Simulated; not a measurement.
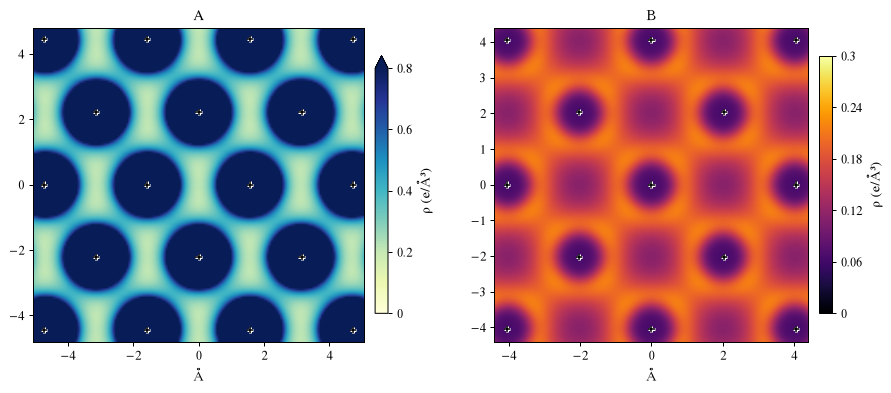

The valence charge density (pseudo) of 2 systems, each on a plane through atoms (crosses mark nuclei in the plane).

The calculation used an electronic-structure code, Kohn-Sham DFT of a periodic cell, PBE, built-in PAW.

System 1: Pt, the (101̄) plane of the conventional cell. Space group Im-3m; a cell that goes back to a database of computed crystals (as listed there, or changed since), not necessarily the ambient phase; computed pressure about 4 GPa in this cell.

```xyz
2
Lattice="3.1472 0.0000 0.0000 0.0000 3.1472 0.0000 0.0000 0.0000 3.1472" Properties=species:S:1:pos:R:3 pbc="T T T"
Pt    0.0000    0.0000    0.0000
Pt    1.5736    1.5736    1.5736
```

System 2: Al, the (001) plane of the conventional cell. Space group Fm-3m.

```
Al
1.0
     4.04961    0.00000    0.00000
     0.00000    4.04961    0.00000
     0.00000    0.00000    4.04961
Al
4
Cartesian
  0.0000 0.0000 0.0000
  2.0248 2.0248 0.0000
  2.0248 0.0000 2.0248
  0.0000 2.0248 2.0248
```

Which map belongs to which system?

Panel A is system 1, Pt: the plane holds Pt. Pt–Pt (2.73 Å): ρ at the midpoint is about 0.4 e/Å³. Panel B is system 2, Al: the plane holds Al. Al–Al (2.86 Å): ρ at the midpoint is about 0.2 e/Å³.

Wall times: PBE band structure, 0.58 s; PBE single point, 0.66 s. They ran on 2 threads of Arm Neoverse V2. Launch command: `dft run input.yaml --threads 2 --pin off --max-ram 5120MiB --backend cpu --events-out ev --progress --plain --runs-dir out`. The times give a sense of scale, and aren't a controlled comparison. The hosts were shared, and the program was a development build.
